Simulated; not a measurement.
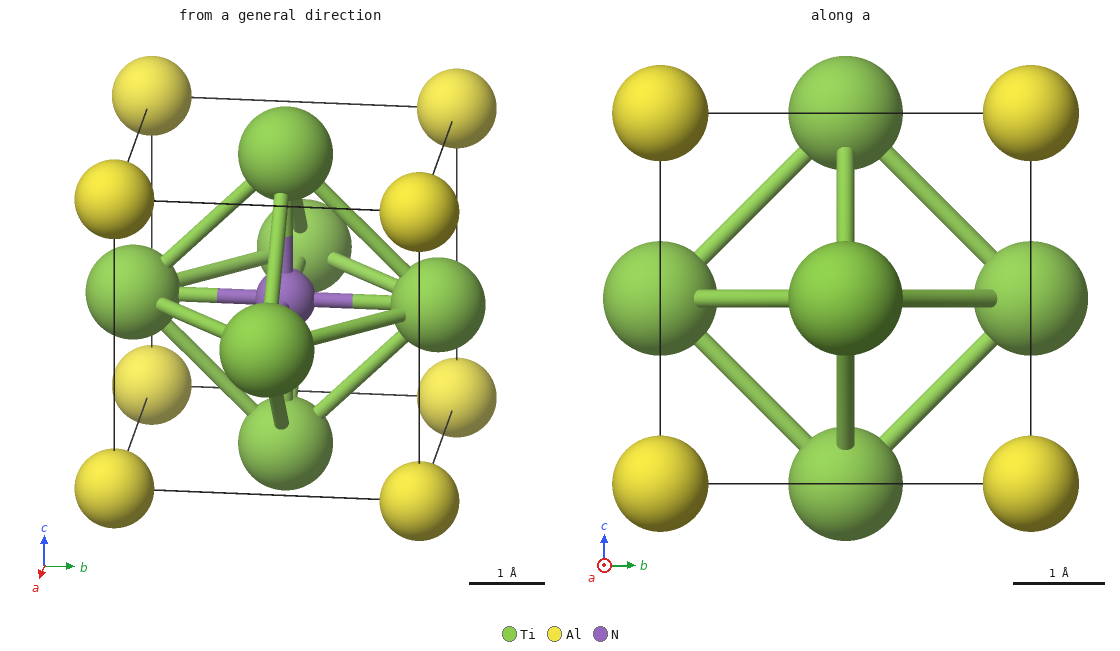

We look at a ball-and-stick model of the crystal from a general direction and along the a axis. The edges of the conventional unit cell are marked.

Work out the formula from the picture.

Answer. Ti3AlN. The cell holds 3 Ti, 1 Al, 1 N, counting shared atoms by their share.

What lattice type does the structure have?

Answer. Primitive cubic.

Which of the 230 space groups is it?

Answer. Pm-3m (No. 221), with Ti on 3c, Al on 1a and N on 1b.

To which structure type does it belong?

Answer. Cubic antiperovskite.

Starting structure: a structure listed in the Materials Project. Earlier steps of the study may have refined or changed the cell and positions. It was run through an electronic-structure code as a DFT input.

Cost: a run of the PBE single point behind this (5 atoms in its input) took 11 s on one thread of Intel Xeon Platinum 8259CL (Skylake/Cascade Lake), with a peak memory of 0.46 GiB. The host was shared, and the program was a development build.
